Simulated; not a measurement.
```
Be S
1.0
     4.87612    0.00000    0.00000
     0.00000    0.00000   -4.87612
     0.00000    4.87612    0.00000
Be S
4 4
Direct
  0.50000 0.50000 0.00000
  0.00000 0.50000 0.50000
  0.00000 0.00000 0.00000
  0.50000 0.00000 0.50000
  0.75000 0.75000 0.25000
  0.25000 0.75000 0.75000
  0.25000 0.25000 0.25000
  0.75000 0.25000 0.75000
```

Space group F-43m; a cell that goes back to a database of computed crystals (as listed there, or changed since), not necessarily the ambient phase; started from the database_216 prototype, which need not be the ambient phase.

The calculation used DFT PBE, scalar-relativistic, plane waves, PAW.

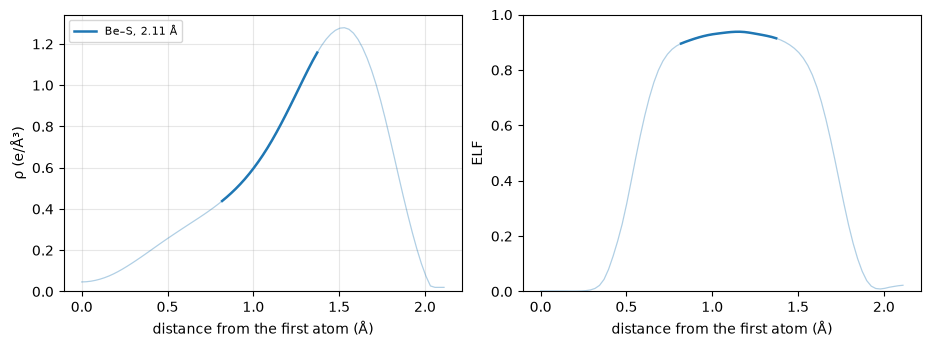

BeS. Valence charge density (pseudo) and ELF along straight lines between neighbouring atoms. Thin, pale parts lie inside the atomic spheres.

The density is the valence pseudo-density of a PAW calculation; it isn't the true density close to the nuclei.

> What can be read from the curves?

Be–S (2.11 Å): ρ at the midpoint is about 0.66 e/Å³; the ELF peaks at about 0.95 between the atoms: a shared but strongly polarised pair.

The PBE cell relaxation behind this (2 atoms in its input) needed 3 s on one thread of Arm Neoverse V2, with a peak memory of 0.27 GiB. Command: `dft run input.yaml --threads 1 --pin off --max-ram 2560MiB --backend cpu --events-out ev --progress --plain --runs-dir out`. The host was shared, so the time is rough. The program was a development build.
